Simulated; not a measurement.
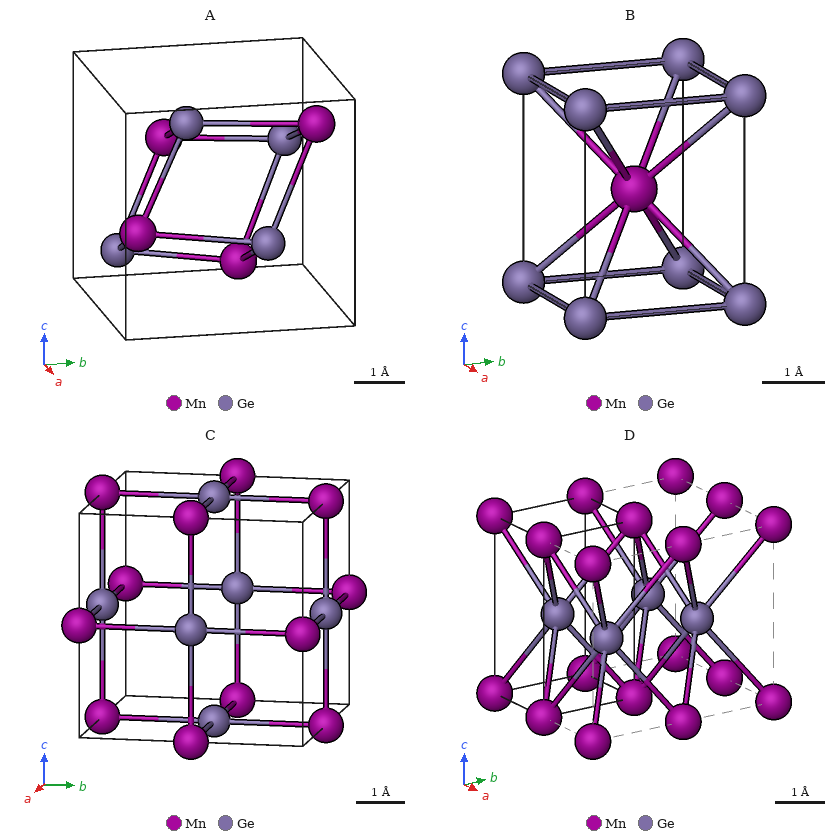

Four structures of MnGe, each relaxed to rest (conventional cells in solid outline, small ones repeated, each panel with its own scale). Method: DFT PBE, scalar-relativistic, plane waves, PAW, with collinear spins.

> Name the structure in each panel.

A: 8 atoms a cell on a primitive cubic lattice, P2_13; B: CuAu (L1₀) type, P4/mmm; C: 6 atoms a cell on a primitive cubic lattice, Pm-3m; D: tungsten carbide (WC) type, P-6m2.

> Rank them by energy, lowest first.

A, then D (+137 meV/atom), B (+224 meV/atom) and C (+615 meV/atom), energies at zero smearing.

> Collect the results in a table.

| panel | structure | E − E(lowest) (meV/atom) | volume (Å³/atom) | gap (eV) |
| --- | --- | --- | --- | --- |
| A | P2_13 | 0 | 13.5 | metal |
| D | P-6m2 | 137 | 13.8 | metal |
| B | P4/mmm | 224 | 13.4 | metal |
| C | Pm-3m | 615 | 19.0 | metal |

Some of these may be structure types tried for this composition rather than known phases, and the most stable form need not be among them. Gaps are taken on the k-mesh or band path of each run.

Time and hardware: 4 timed runs behind this (inputs of 2 to 16 atoms) took 3 to 9.6 min of wall time each, on 1 to 2 threads of various Arm Neoverse and Intel Xeon processors. The hosts were shared, and the program was a development build.
